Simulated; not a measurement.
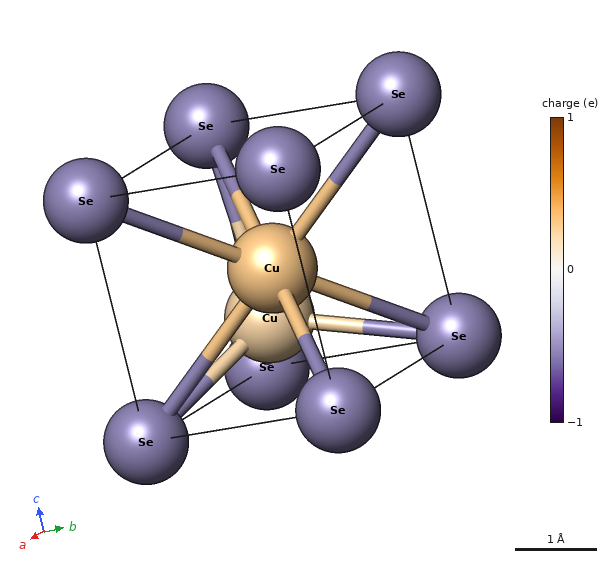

Drawn in the ball-and-stick manner and seen slightly off an axis. One simulation cell is framed, with atoms on its boundary repeated. The atoms of this Cu2Se cell are coloured by their Bader charge.

Calculation details: DFT PBE, scalar-relativistic, plane waves, PAW; cutoff 420 eV, k-grid 12×12×12, Gaussian smearing of 0.1 eV, no spin polarisation.

### Summarise the charge transfer.

Most positive: Cu; most negative: Se. Charges: about Cu +0.2 to +0.3 e; Se -0.5 e.

It goes back to a structure as deposited in the Crystallography Open Database. Earlier steps of the study may have refined or changed the cell and positions. It went into a calculation with the program.

Time and hardware: the PBE single point behind this (3 atoms in its input) took 68 s on one thread of Arm Neoverse V1, with a peak memory of 0.45 GiB. The host was shared, and the program was a development build.
